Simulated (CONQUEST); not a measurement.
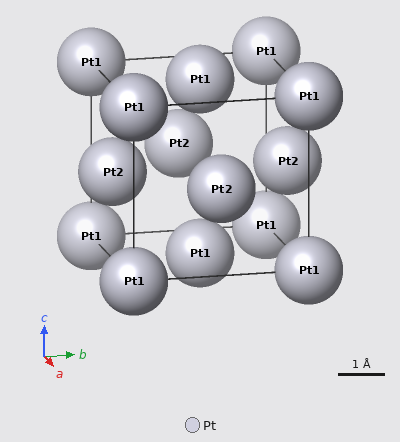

The input geometry (spheres-only view of the cell 2 times as large as that of the calculation, set on its symmetry axes, seen slightly off an axis; atoms are numbered from 1 in the order of the input).

## Density-of-states run of Pt

- system: Pt (2 atoms in the cell)
- method: Kohn-Sham DFT of a periodic cell, PBEint, PseudoDojo NC LDA, no spin polarisation (CONQUEST 1.3)

The structure derives from an entry of the Crystallography Open Database. It belongs to a series of runs on one base structure; here: volume scaled by 1.04.

## The input
```
IO.Title Pt
IO.Coordinates coords.dat
IO.FractionalAtomicCoords T
IO.Iprint 2
IO.Iprint_init 1
General.NumberOfSpecies 1
General.PseudopotentialType hamann
General.FunctionalType -60062
General.DifferentFunctional T
AtomMove.TypeOfRun static
AtomMove.FullStress T
Grid.GridCutoff 100
DM.SolutionMethod diagon
Diag.MPMesh T
Diag.GammaCentred T
Diag.MPMeshX 8
Diag.MPMeshY 8
Diag.MPMeshZ 6
Diag.kT 0.00099223
minE.SCTolerance 1e-6
SC.MaxIters 100
IO.AtomChargeOutput T
IO.writeDOS T
IO.write_proj_DOS T
%block ChemicalSpeciesLabel
1 195.080 Pt
%endblock
```

Machine: 1 thread of AMD EPYC (Zen 3), 24 GiB of memory available, shared host.

Launch command:
```bash
Conquest, then PostProcessCQ with the Process lines added to Conquest_input
```

## Output
```
Simulation cell dimensions:     5.3094 a0 x     5.3094 a0 x     7.5087 a0

      Atomic coordinates (a0)
         Atom         X         Y         Z  Species
            1    0.0000    0.0000    0.0000        1
            2    2.6547    2.6547    3.7543        1

         Monkhorst-Pack mesh:   8 x   8 x   6 gamma-centred
        This calculation includes non-local pseudopotentials,
         with a maximum core radius of      7.20632768

    Job title: Pt
    Job to be run: static calculation

    Ground state search:
      Support functions represented with PAO basis
      1:1 PAO to SF mapping
      Non-spin-polarised electrons
      Solving for the K matrix using diagonalisation
      Using Fermi-Dirac smearing

    Integration grid size:     24 x   24 x   36

    Integration grid spacing:  0.221 a0 x 0.221 a0 x 0.209 a0

    Number of species:  1
    --------------------------------------------------------
    |   #  mass (au)  Charge (e)  SF Rad (a0)  NSF  Label  |
    --------------------------------------------------------
    |   1    195.080      18.000        7.522   13  Pt     |
    --------------------------------------------------------
          SCF tolerance:                 0.00000100
          SCF iterations:               100

    LibXC version:  6. 2. 2
    Using the GGA functional PBE for hybrid interfaces
    Using the GGA functional PBE for hybrid interfaces

           radial cut-off to be used is taken to be max PAO cut-off radius for this species:    7.206328

           greatest ang. mom. for making density from PAOs:  2
    Minimum blocs/proc is      324. Maximum blocs/proc is      324
    set_atom_dens: In set_atomic_density, electrons :      36.000000000000
 matrix_size & matrix_size_padH =           26          26

    Screened ion int: energy:    -202.707339353649 Ha

    new_SC_potl: Starting.  Tolerance:  0.10000E-05

    PulayMixSC: Starting Pulay mixing, A_up =  0.500 A_dn =  0.500
    PulayMixSC: Spin non-polarised calculation.
          Harris-Foulkes Energy            :      -261.375935292688723 Ha
          GroundState Energy (E-(1/2)TS)   :      -261.376195854517675 Ha
          Free Energy (E-TS)               :      -261.376456416346628 Ha
          DFT Total Energy                 :      -261.345400769637536 Ha
          Total number of electrons        :        35.999999999998494
    PulayMixSC: Pulay iteration     1 residual:              0.28977E-02
          Harris-Foulkes Energy            :      -261.357324794509509 Ha
          GroundState Energy (E-(1/2)TS)   :      -261.357585643811831 Ha
          Free Energy (E-TS)               :      -261.357846493114153 Ha
          DFT Total Energy                 :      -261.355750280728614 Ha
          Total number of electrons        :        36.000013579419068
    PulayMixSC: Pulay iteration     2 residual:              0.83763E-03
          Harris-Foulkes Energy            :      -261.356301365891170 Ha
          GroundState Energy (E-(1/2)TS)   :      -261.356554393076237 Ha
          Free Energy (E-TS)               :      -261.356807420261248 Ha
          DFT Total Energy                 :      -261.356279720468081 Ha
          Total number of electrons        :        36.000021524436413
    PulayMixSC: Pulay iteration     3 residual:              0.17090E-03
          Harris-Foulkes Energy            :      -261.356282133797436 Ha
          GroundState Energy (E-(1/2)TS)   :      -261.356535492243040 Ha
          Free Energy (E-TS)               :      -261.356788850688645 Ha
          DFT Total Energy                 :      -261.356282122641119 Ha
          Total number of electrons        :        36.000023957270429
    PulayMixSC: Pulay iteration     4 residual:              0.54208E-05
          Harris-Foulkes Energy            :      -261.356282670108897 Ha
          GroundState Energy (E-(1/2)TS)   :      -261.356535949835688 Ha
          Free Energy (E-TS)               :      -261.356789229562537 Ha
          DFT Total Energy                 :      -261.356282668743404 Ha
          Total number of electrons        :        36.000024054206555
    PulayMixSC: Pulay iteration     5 residual:              0.25202E-05
          Harris-Foulkes Energy            :      -261.356282578816774 Ha
          GroundState Energy (E-(1/2)TS)   :      -261.356535822083458 Ha
          Free Energy (E-TS)               :      -261.356789065350142 Ha
          DFT Total Energy                 :      -261.356282578712012 Ha
          Total number of electrons        :        36.000026155129220
    PulayMixSC: Pulay iteration     6 residual:              0.21753E-06
    PulayMixSC: Reached SCF tolerance of  0.21753E-06 after      6 iterations
      | Number of electrons      =        36.000026
      |* band energy as 2Tr[K.H] =       -46.938057597278203 Ha
      |  screened ion-ion energy =      -202.707339353648877 Ha
      |  Ha correction           =         1.575959987971005 Ha
      |  XC correction           =       -13.286845910532854 Ha
      | GS Energy as E-(1/2)TS   =      -261.356535822083458 Ha
      | Free Energy as E-TS      =      -261.356789065350142 Ha
      |* Harris-Foulkes energy   =      -261.356282578816774 Ha
      |* DFT total energy        =      -261.356282578712012 Ha
      |  estimated accuracy      =        -0.000000000104762 Ha
    get_E_and_F: Change in energy during last step of electronic optimisation:  0.91292E-07

    BIBLIOGRAPHY: Please consider citing the following references in the conquest.bib file

    CONQUEST:         Bowler2002pt, Miyazaki2004, Nakata2020
    Basis:            Bowler2019
    DM:               Bowler:2006xr
    Pseudopotentials: Hamann2013, Bowler2019
    XC references from LibXC:

    Warnings written to file Conquest_warnings; please check
```

## File coords.dat
```
    5.3094201188     0.0000000000     0.0000000000
    0.0000000000     5.3094201188     0.0000000000
    0.0000000000     0.0000000000     7.5086539407
2
  0.0000000000   0.0000000000   0.0000000000 1 T T T
  0.5000000000   0.5000000000   0.5000000000 1 T T T
```

## File PostProcessCQ.log
```
CONQUEST charge density conversion and STM image simulation

D. R. Bowler (UCL) and A. Nakata (NIMS)

  Creating projected density of states (pDOS); also generating DOS

  Calculating density of states (DOS)
    Reading k-points from eigenvalues file, not setting from input file
    Fermi level:     -0.18295 Ha   (=    -4.978 eV)
  Reading bands between   -0.100E+13Ha and    0.100E+13Ha
  Bands     1 to    26 were written out by CONQUEST
  DOS lower limit set by user:     -0.78290 Ha
  DOS upper limit set by user:      0.21710 Ha
  Sigma set by user:     0.005000 Ha
  Dividing DOS into   301 bins of width     0.003467 Ha
 iDOS_low is    8.0000000048000484
  DOS between      -0.803 Ha and Ef integrates to       20.000 electrons
  DOS between      -0.803 Ha and       0.237 Ha integrates to       26.928 electrons

  Calculating projected density of states (DOS)
    Resolving in l
    Producing pDOS for all atoms in cell
  Opening block file: hilbert_make_blk.dat
  Original run on        1 processors
  Results of integrating pDOS between      -0.803 and       0.237 Ha (electrons per atom).
       Atom       Total        l=0        l=1        l=2
          1      10.000      0.777      0.563      8.660
          2      10.000      0.777      0.563      8.660
  Integrated pDOS:      20.000 electrons
```

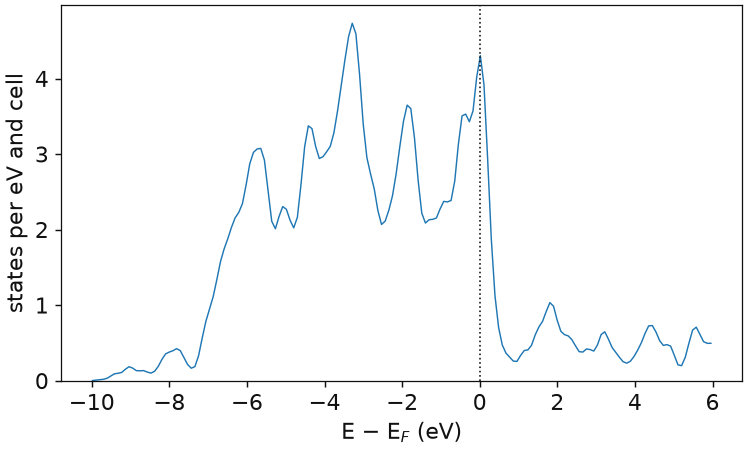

Density of states from the levels on the mesh of the run, whose fine structure reflects that mesh, with energies from the Fermi level of the run. At the top of the window the curve may fall because the computed bands end.

## Results in brief

| quantity | value |
| --- | --- |
| outcome | converged |
| space group (tolerance 0.01 Å) | Fm-3m (225) |
| electrons treated | 36 |
| free energy | −7111.8805 eV |
| Fermi energy of the self-consistent step | −4.978 eV |
| gap on the k-point mesh | none (metallic) |
| wall time | 28 s |
| peak memory | 0.18 GiB |

Further notes kept with the run: read_and_write: Functional in input file differs to pseudopotential but proceeding: -60062 -1012. Points of doubt noted for this run: potential of other functional; small atomic basis. Spin–orbit coupling is left out, which matters for Pt.
